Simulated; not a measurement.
System: Nb₂O₅, space group C2/m (No. 12).

Starting cell:
```yaml
crystal:
  lattice:
    - [6.43409, -1.91020, 0.01018]
    - [6.43409, 1.91020, 0.01018]
    - [-0.05191, 0.00000, 3.95799]
  atoms:
    - { symbol: Nb, position: [0.85338, 0.85338, 0.93762] }
    - { symbol: Nb, position: [0.14662, 0.14662, 0.06238] }
    - { symbol: O, position: [0.85114, 0.85114, 0.48675] }
    - { symbol: O, position: [0.14886, 0.14886, 0.51325] }
    - { symbol: O, position: [0.00000, 0.00000, 0.00000] }
    - { symbol: O, position: [0.68485, 0.68485, 0.00376] }
    - { symbol: O, position: [0.31515, 0.31515, 0.99624] }
```

Computed with an electronic-structure code: homogeneous strain of a crystal along one Voigt pattern with engineering shear, fractional coordinates fixed, by plane-wave density functional theory with PAW datasets, free energies less that of the undisturbed cell; scalar-relativistic. Level: PBEsol, no spin polarisation.

| setting | value |
| --- | --- |
| wave cutoff | 420 eV |
| k mesh | 8×8×8 |
| occupations | Gaussian |
| smearing width | 0.05 eV |
| k shift | (0, 0, 0) (mesh steps) |
| start | relaxed |
| strain pattern | (0, 0, 0, 0, 1, 0) (xx yy zz yz xz xy with engineering shear) |

Describe the result: the energy change and tensile stress summed over the strain pattern against strain. The strain takes the values −0.1000, −0.0750, −0.0500, −0.0250, 0.0000, 0.0250, 0.0500, 0.0750, 0.0875, 0.1000.

The energy rises on both sides of the starting structure, which is therefore the lowest of these points. The energy change is 25.12 meV/atom at strain −0.1000 and 25.55 meV/atom at 0.1000; the lowest computed point is at strain 0.0000 (0.00 meV/atom). The tensile stress summed over the strain pattern rises from −5.7 GPa at strain −0.1000 to 6.0 GPa at 0.1000, and changes sign near 0.000. The slope of stress against strain at the start, which at zero pressure is the clamped-ion constant C55, is 57.8 GPa.

| strain | energy change (meV/atom) | tensile stress summed over the strain pattern (GPa) |
| --- | --- | --- |
| −0.1000 | 25.12 | −5.7 |
| −0.0750 | 14.11 | −4.3 |
| −0.0500 | 6.28 | −2.9 |
| −0.0250 | 1.57 | −1.4 |
| 0.0000 | 0.00 | 0.0 |
| 0.0250 | 1.57 | 1.5 |
| 0.0500 | 6.32 | 2.9 |
| 0.0750 | 14.28 | 4.5 |
| 0.0875 | 19.50 | 5.2 |
| 0.1000 | 25.55 | 6.0 |

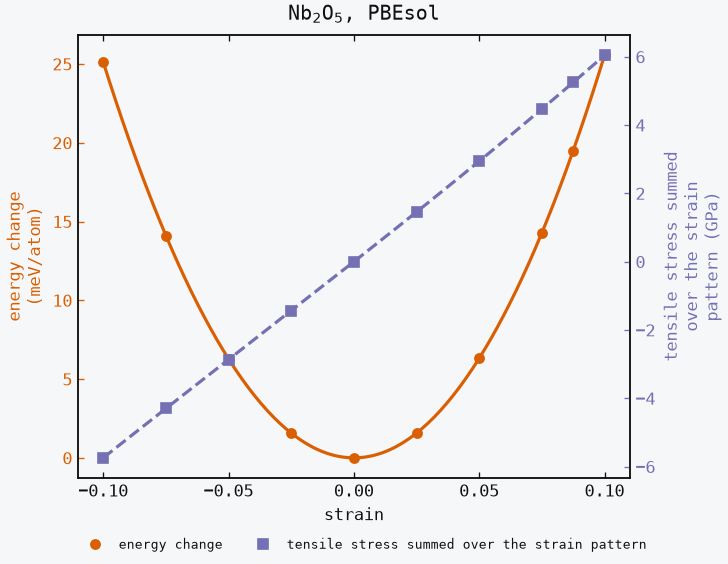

Cost: 10 of the runs behind this (PBEsol single point; inputs of 7 atoms) needed 6.8 to 21 s of wall time each (median 7.1 s), on 2 threads of Intel Xeon 6975P-C (Granite Rapids) or Intel Xeon at 2.7 GHz. Launch command: `dft run input.yaml --threads 2 --pin off --max-ram 5120MiB --backend cpu --events-out ev --progress --plain --runs-dir out`. The hosts were shared, so the times are rough. The program was a development build.
